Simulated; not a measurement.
```
Mn As
1.0
     3.58467    0.00000    0.00000
     0.00000    3.58467    0.00000
     0.00000    0.00000    6.27608
Mn As
4 2
Direct
  0.00000 0.00000 0.00000
  0.50000 0.50000 0.00000
  0.50000 0.00000 0.64765
  0.00000 0.50000 0.35235
  0.50000 0.00000 0.26135
  0.00000 0.50000 0.73865
```

Space group P4/nmm; changed on purpose from its base cell (volume × 1.03, shape and atoms relaxed); computed pressure about −4 GPa in this cell; spin-polarised.

These are results of DFT PBEsol, scalar-relativistic, plane waves, PAW, not measurements.

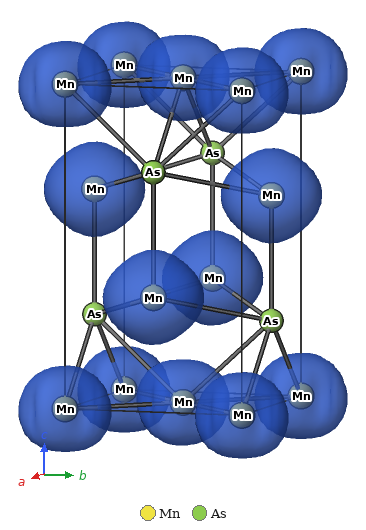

Mn$_{2}$As. Isosurfaces of the magnetisation density (up minus down) at +0.15 (blue) and −0.15 e/Å³ (red), seen slightly off an axis. Sticks mark near contacts.

Core electrons are frozen (PAW), and the valence fields are smoothed inside the atomic spheres.

### Which atoms carry the moments, and with what signs?

The largest spin moments sit on Mn: +2.9 μB (×2) and +2.0 μB (×2) in one cell of 6 atoms, with smaller moments on other sites: As (up to −0.09 μB): parallel moments (a ferromagnetic arrangement) in this solution. The cell of the calculation (6 atoms) carries 9.9 μB of net spin moment. Only one sign reaches the isovalue.

The PBEsol fixed-volume relaxation behind this (6 atoms in its input) took 5.4 min on one thread of Arm Neoverse V1, with a peak memory of 0.83 GiB. The command was `dft run input.yaml --threads 1 --pin off --max-ram 2560MiB --backend cpu --events-out ev --progress --plain --runs-dir out`. The host was shared, so the time is rough. The program was a development build.
